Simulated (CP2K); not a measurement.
# GaSb (P1) in CP2K: convergence with r cutoff

Aim: find how far r cutoff must go before the results for GaSb settle, at PBE+D3(BJ). This setting moves, with any that are tied to it; all else stays.

Everything below comes from runs of CP2K 2026.2. Logs are shortened: lines on timing, memory, paths and dates and some standing lists are left out, and cuts for length are marked.

**1. The cell of the first run**

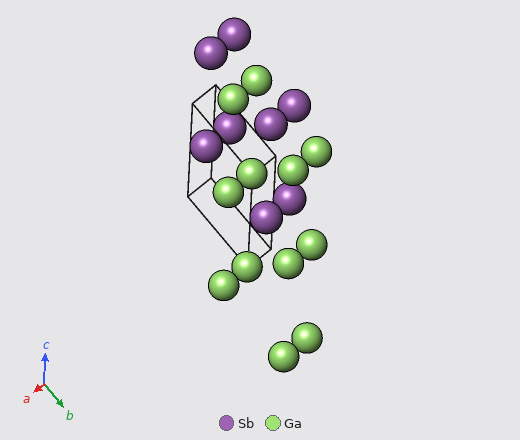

The structure, seen slightly off an axis (antimony purple, gallium green).

The cell comes from a database or a generator and needn't be the stable form of this composition.

The cell isn't the ideal one: atoms moved at random, drawn with an rms of 0.15 Å.

**2. With r cutoff 6**

Contents of gasb_converge.inp:

```
&GLOBAL
  PROJECT gasb_converge
  RUN_TYPE ENERGY_FORCE
  PRINT_LEVEL LOW
&END GLOBAL
&FORCE_EVAL
  METHOD QS
  STRESS_TENSOR ANALYTICAL
  &DFT
    BASIS_SET_FILE_NAME BASIS_MOLOPT_UZH
    POTENTIAL_FILE_NAME POTENTIAL_UZH
    &MGRID
      CUTOFF 450
      REL_CUTOFF 60
      NGRIDS 5
    &END MGRID
    &QS
      METHOD GPW
      EPS_DEFAULT 1.0E-10
    &END QS
    &KPOINTS
      SCHEME MONKHORST-PACK 5 7 8
      GAMMA_CENTERED T
      SYMMETRY T
      SYMMETRY_BACKEND SPGLIB
    &END KPOINTS
    &SCF
      SCF_GUESS ATOMIC
      EPS_SCF 1.0E-6
      MAX_SCF 100
      ADDED_MOS 10
      CHOLESKY OFF
      EPS_EIGVAL 1.0E-7
      &DIAGONALIZATION ON
        ALGORITHM STANDARD
      &END DIAGONALIZATION
      &MIXING ON
        METHOD BROYDEN_MIXING
        ALPHA 0.4
        BETA 1.5
        NBUFFER 8
      &END MIXING
      &SMEAR ON
        METHOD FERMI_DIRAC
        ELECTRONIC_TEMPERATURE [K] 1160.452
      &END SMEAR
    &END SCF
    &XC
      &XC_FUNCTIONAL
        &GGA_X_PBE
        &END GGA_X_PBE
        &GGA_C_PBE
        &END GGA_C_PBE
      &END XC_FUNCTIONAL
      &VDW_POTENTIAL
        POTENTIAL_TYPE PAIR_POTENTIAL
        &PAIR_POTENTIAL
          TYPE DFTD3(BJ)
          REFERENCE_FUNCTIONAL PBE
          PARAMETER_FILE_NAME dftd3.dat
          R_CUTOFF 6
        &END PAIR_POTENTIAL
      &END VDW_POTENTIAL
    &END XC
    &PRINT
      &KPOINTS ON
      &END KPOINTS
      &MULLIKEN ON
      &END MULLIKEN
      &MO ON
        ENERGIES T
        OCCUPATION_NUMBERS T
        &EACH
          QS_SCF 0
        &END EACH
        ADD_LAST NUMERIC
      &END MO
    &END PRINT
  &END DFT
  &SUBSYS
    &CELL
      A 4.2364760223 0.0000000000 0.0000000000
      B -0.2844838138 4.2269135368 0.0000000000
      C -0.8583660024 -3.1583954491 2.6898838415
      PERIODIC XYZ
    &END CELL
    &COORD
      SCALED
      Sb  0.4656460000 0.4148790000 -0.0483890000
      Ga  -0.0243720000 -0.0202630000 -0.0091490000
    &END COORD
    &KIND Sb
      BASIS_SET TZVP-MOLOPT-PBE-GTH-q5
      POTENTIAL GTH-PBE-q5
    &END KIND
    &KIND Ga
      BASIS_SET TZVP-MOLOPT-PBE-GTH-q13
      POTENTIAL GTH-PBE-q13
    &END KIND
    &PRINT
      &ATOMIC_COORDINATES ON
      &END ATOMIC_COORDINATES
      &CELL ON
      &END CELL
      &SYMMETRY ON
      &END SYMMETRY
    &END PRINT
  &END SUBSYS
  &PRINT
    &FORCES ON
    &END FORCES
    &STRESS_TENSOR ON
    &END STRESS_TENSOR
  &END PRINT
&END FORCE_EVAL
```

Potentials or basis: POTENTIAL_UZH Sb GTH-PBE-q5, Ga GTH-PBE-q13; TZVP-MOLOPT-PBE-GTH basis.

The run is started by

```console
$ OMP_NUM_THREADS=1 cp2k.psmp -i gasb_converge.inp -o gasb_converge.out
```

gasb_converge.out:

```text

 CP2K| version string:                                       CP2K version 2026.2
 CP2K| Input file name                                         gasb_converge.inp

 GLOBAL| Force Environment number                                              1
 GLOBAL| Basis set file name                                    BASIS_MOLOPT_UZH
 GLOBAL| Potential file name                                       POTENTIAL_UZH
 GLOBAL| MM Potential file name                                     MM_POTENTIAL
 GLOBAL| Coordinate file name                                      __STD_INPUT__
 GLOBAL| Method name                                                        CP2K
 GLOBAL| Project name                                              gasb_converge
 GLOBAL| Run type                                                   ENERGY_FORCE
 GLOBAL| FFT library                                                       FFTW3
[... 5 lines left out ...]
 GLOBAL| Global print level                                                  LOW
 GLOBAL| Total number of message passing processes                             1
 GLOBAL| Number of threads for this process                                    1
 GLOBAL| CPU model name                                                  UNKNOWN

 CELL| Volume [angstrom^3]:                                            48.168336
 CELL| Vector a [angstrom]:       4.236     0.000     0.000   |a| =     4.236476
 CELL| Vector b [angstrom]:      -0.284     4.227     0.000   |b| =     4.236476
 CELL| Vector c [angstrom]:      -0.858    -3.158     2.690   |c| =     4.236476
 CELL| Angle (b,c), alpha [degree]:                                   136.906161
 CELL| Angle (a,c), beta  [degree]:                                   101.689814
 CELL| Angle (a,b), gamma [degree]:                                    93.850369
 CELL| Numerically orthorhombic:                                              NO
 CELL| Periodicity                                                           XYZ

 CELL_REF| Volume [angstrom^3]:                                        48.168336
 CELL_REF| Vector a [angstrom     4.236     0.000     0.000   |a| =     4.236476
 CELL_REF| Vector b [angstrom    -0.284     4.227     0.000   |b| =     4.236476
 CELL_REF| Vector c [angstrom    -0.858    -3.158     2.690   |c| =     4.236476
 CELL_REF| Angle (b,c), alpha [degree]:                               136.906161
 CELL_REF| Angle (a,c), beta  [degree]:                               101.689814
 CELL_REF| Angle (a,b), gamma [degree]:                                93.850369
 CELL_REF| Numerically orthorhombic:                                          NO
 CELL_REF| Periodicity                                                       XYZ
[... 12 lines left out ...]
                             - Atoms:                                          2
                             - Shell sets:                                     2
                             - Shells:                                        17
                             - Primitive Cartesian functions:                 10
                             - Cartesian basis functions:                     58
                             - Spherical basis functions:                     51

  Maximum angular momentum of- Orbital basis functions:                        3
                             - Local part of the GTH pseudopotential:          0
                             - Non-local part of the GTH pseudopotential:      4

 MODULE QUICKSTEP: ATOMIC COORDINATES IN ANGSTROM

[... 117 lines left out ...]
    15 Broy./Diag. 0.40E+00    2.9     0.00000013       -80.1535973683  5.36E-07

  *** SCF run converged in    15 steps ***

  Electronic density on regular grids:        -17.9999999645        0.0000000355
  Core density on regular grids:               17.9999999973       -0.0000000027
  Total charge density on r-space grids:        0.0000000327
  Total charge density g-space grids:           0.0000000327

  Overlap energy of the core charge distribution:               0.00000000008299
  Self energy of the core charge distribution:               -109.24705457334224
  Core Hamiltonian energy:                                     31.66005914509257
  Hartree energy:                                               9.04692438102158
  Exchange-correlation energy:                                -11.58408185120095
  Dispersion energy:                                           -0.02835329268981
  Electronic entropic energy:                                  -0.00109117727861
  Fermi energy:                                                 0.19933777543049

  Total energy:                                               -80.15359736831147
  Total energy (extrapolated to T->0):                        -80.15305177967217

 MO| EIGENVALUES AND OCCUPATION NUMBERS FOR K POINT 1
 MO|
 MO|  Index      Eigenvalue [a.u.]        Eigenvalue [eV]             Occupation
 MO|      1              -0.346253              -9.422034               2.000000
 MO|      2              -0.345254              -9.394828               2.000000
 MO|      3              -0.344062              -9.362413               2.000000
 MO|      4              -0.343530              -9.347940               2.000000
 MO|      5              -0.343098              -9.336158               2.000000
 MO|      6              -0.144072              -3.920389               2.000000
[... 161 lines left out ...]
 MO|     18               0.804433              21.889747               0.000000
 MO|     19               0.828094              22.533578               0.000000
 MO| Sum:                                                              18.000000
 MO| E(Fermi):            0.199338 a.u.          5.424257 eV
 MO| Band gap:            0.253333 a.u.          6.893537 eV

 MO| EIGENVALUES AND OCCUPATION NUMBERS FOR K POINT 8
 MO|
 MO|  Index      Eigenvalue [a.u.]        Eigenvalue [eV]             Occupation
 MO|      1              -0.347246              -9.449034               2.000000
 MO|      2              -0.346562              -9.430420               2.000000
 MO|      3              -0.343477              -9.346498               2.000000
 MO|      4              -0.343163              -9.337949               2.000000
 MO|      5              -0.342410              -9.317460               2.000000
 MO|      6              -0.157196              -4.277531               2.000000
[... 161 lines left out ...]
 MO|     18               0.783690              21.325301               0.000000
 MO|     19               0.859219              23.380542               0.000000
 MO| Sum:                                                              18.000000
 MO| E(Fermi):            0.199338 a.u.          5.424257 eV

 [... the levels of further k-points ...]

 !-----------------------------------------------------------------------------!
                     Mulliken Population Analysis

 #  Atom  Element  Kind  Atomic population                           Net charge
       1     Sb       1          4.973712                              0.026288
       2     Ga       2         13.026288                             -0.026288
 # Total charge                             18.000000                 -0.000000

 !-----------------------------------------------------------------------------!

 ENERGY| Total FORCE_EVAL ( QS ) energy [hartree]            -80.153597383299839

 FORCES| Atomic forces [hartree/bohr]
 FORCES|   Atom     x               y               z               |f|
 FORCES|      1  3.84292502E-03  4.83597807E-03 -6.37960715E-04   6.20981083E-03
 FORCES|      2 -4.42215405E-03 -2.91366414E-03 -4.35689813E-04   5.31363442E-03
 FORCES| Sum    -5.79229027E-04  1.92231394E-03 -1.07365053E-03
 FORCES| Total atomic force                                       2.27673507E-03

 STRESS| Analytical stress tensor [bar]
 STRESS|                        x                   y                   z
 STRESS|      x       -2.51719417522E+04   1.72646729166E+03  -1.51867013041E+04
 STRESS|      y        1.72646729166E+03  -1.57291221158E+04   6.04439136441E+03
 STRESS|      z       -1.51867013041E+04   6.04439136441E+03   9.80743554977E+02
 STRESS| 1/3 Trace                                            -1.33067734377E+04
 STRESS| Determinant                                           4.61577374805E+12

 STRESS| Eigenvectors and eigenvalues of the analytical stress tensor [bar]
 STRESS|                        1                   2                   3
 STRESS| Eigenvalues  -3.31287525629E+04  -1.56782786329E+04   8.88671088278E+03
 STRESS|      x           0.871571489621      0.295302717173     -0.391355904145
 STRESS|      y          -0.235801036679      0.952349196564      0.193465446282
 STRESS|      z           0.429838352850     -0.076336839299      0.899673094732
```

It took 50 s on 1 thread of Arm Neoverse V2, shared host; peak memory 0.37 GiB.

Results:

| Item | Value |
| --- | --- |
| Free energy | -2181.0903 eV |
| Pressure | -1.3 GPa |
| Band gap on the k mesh | none (metal or under the smearing width) |
| Mulliken charges | Sb +0.03; Ga -0.03 e |

**3. With r cutoff 8**

gasb_converge.inp, as its differences from that of step 2:

```diff
@@ -60,3 +60,3 @@
           PARAMETER_FILE_NAME dftd3.dat
-          R_CUTOFF 6
+          R_CUTOFF 8
         &END PAIR_POTENTIAL
```

Potentials or basis: POTENTIAL_UZH Sb GTH-PBE-q5, Ga GTH-PBE-q13; TZVP-MOLOPT-PBE-GTH basis.

The run is started by

```console
$ OMP_NUM_THREADS=1 cp2k.psmp -i gasb_converge.inp -o gasb_converge.out
```

Wall time 50 s (1 thread of Arm Neoverse V2, shared host); peak memory 0.37 GiB.

Results:

* Free energy: -2181.1007 eV
* Pressure: -1.4 GPa
* Band gap on the k mesh: none (metal or under the smearing width)
* Mulliken charges: Sb +0.03; Ga -0.03 e

**4. With r cutoff 10**

gasb_converge.inp, as its differences from that of step 3:

```diff
@@ -60,3 +60,3 @@
           PARAMETER_FILE_NAME dftd3.dat
-          R_CUTOFF 8
+          R_CUTOFF 10
         &END PAIR_POTENTIAL
```

The run is started by

```console
$ OMP_NUM_THREADS=1 cp2k.psmp -i gasb_converge.inp -o gasb_converge.out
```

Wall time 50 s (1 thread of Arm Neoverse V2, shared host); peak memory 0.37 GiB.

Results:

* Free energy: -2181.1046 eV
* Pressure: -1.4 GPa
* Band gap on the k mesh: none (metal or under the smearing width)
* Mulliken charges: Sb +0.03; Ga -0.03 e

**5. With r cutoff 13**

gasb_converge.inp, as its differences from that of step 4:

```diff
@@ -60,3 +60,3 @@
           PARAMETER_FILE_NAME dftd3.dat
-          R_CUTOFF 10
+          R_CUTOFF 13
         &END PAIR_POTENTIAL
```

The run is started by

```console
$ OMP_NUM_THREADS=1 cp2k.psmp -i gasb_converge.inp -o gasb_converge.out
```

Wall time 49 s (1 thread of Arm Neoverse V2, shared host); peak memory 0.37 GiB.

What came out:

- Free energy: -2181.1067 eV
- Pressure: -1.4 GPa
- Band gap on the k mesh: none (metal or under the smearing width)
- Mulliken charges: Sb +0.03; Ga -0.03 e

**6. With r cutoff 17**

gasb_converge.inp, as its differences from that of step 5:

```diff
@@ -60,3 +60,3 @@
           PARAMETER_FILE_NAME dftd3.dat
-          R_CUTOFF 13
+          R_CUTOFF 17
         &END PAIR_POTENTIAL
```

Potentials or basis: POTENTIAL_UZH Sb GTH-PBE-q5, Ga GTH-PBE-q13; TZVP-MOLOPT-PBE-GTH basis.

The run is started by

```console
$ OMP_NUM_THREADS=1 cp2k.psmp -i gasb_converge.inp -o gasb_converge.out
```

Wall time 48 s (1 thread of Arm Neoverse V2, shared host); peak memory 0.37 GiB.

It converged, with:

| Item | Value |
| --- | --- |
| Free energy | -2181.1077 eV |
| Pressure | -1.4 GPa |
| Band gap on the k mesh | none (metal or under the smearing width) |
| Mulliken charges | Sb +0.03; Ga -0.03 e |

**7. With r cutoff 22**

gasb_converge.inp, as its differences from that of step 6:

```diff
@@ -60,3 +60,3 @@
           PARAMETER_FILE_NAME dftd3.dat
-          R_CUTOFF 17
+          R_CUTOFF 22
         &END PAIR_POTENTIAL
```

The run is started by

```console
$ OMP_NUM_THREADS=1 cp2k.psmp -i gasb_converge.inp -o gasb_converge.out
```

Run time: 48 s. Hardware: 1 thread of Arm Neoverse V2, shared host; peak memory 0.37 GiB.

The run converged. Its results:

```
Free energy            : -2181.1081 eV
Pressure               : -1.5 GPa
Band gap on the k mesh : none (metal or under the smearing width)
Mulliken charges       : Sb +0.03; Ga -0.03 e
```

**8. With r cutoff 30**

gasb_converge.inp, as its differences from that of step 7:

```diff
@@ -60,3 +60,3 @@
           PARAMETER_FILE_NAME dftd3.dat
-          R_CUTOFF 22
+          R_CUTOFF 30
         &END PAIR_POTENTIAL
```

The run is started by

```console
$ OMP_NUM_THREADS=1 cp2k.psmp -i gasb_converge.inp -o gasb_converge.out
```

Run time: 48 s. Hardware: 1 thread of Arm Neoverse V2, shared host; peak memory 0.37 GiB.

Results (log left out):

```
Free energy            : -2181.1083 eV
Pressure               : -1.5 GPa
Band gap on the k mesh : none (metal or under the smearing width)
Mulliken charges       : Sb +0.03; Ga -0.03 e
```

**9. The series at a glance**

```
r cutoff  energy less the tightest run, at zero smearing (meV/atom)  pressure (GPa)  SCF cycles  CPU time (s)  peak memory (GiB)
       6                                                       9.00           -1.33          15            50               0.37
       8                                                       3.80           -1.40          15            50               0.37
      10                                                       1.84           -1.43          15            50               0.37
      13                                                       0.79           -1.44          15            49               0.37
      17                                                       0.31           -1.45          15            48               0.37
      22                                                       0.10           -1.45          15            48               0.37
      30                                                       0.00           -1.45          15            48               0.37
```

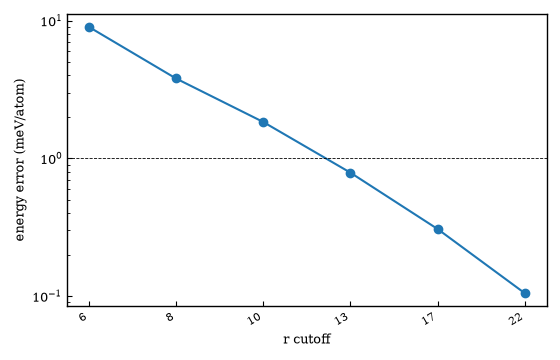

Size of the energy error against the tightest run, which is left out; errors under 0.01 meV/atom are drawn at 0.01, and the dashed line marks 1 meV/atom.

Against the tightest run, the energy stays within 1 meV/atom from 13 on; the pressure stays within 0.1 GPa from 8 on. The tightest run that finished is the yardstick and may itself not be fully converged.

Caveats: the magnetic or orbital state may not be the lowest; the basis of atomic orbitals isn't converged, which shifts pressures, moduli and gaps.
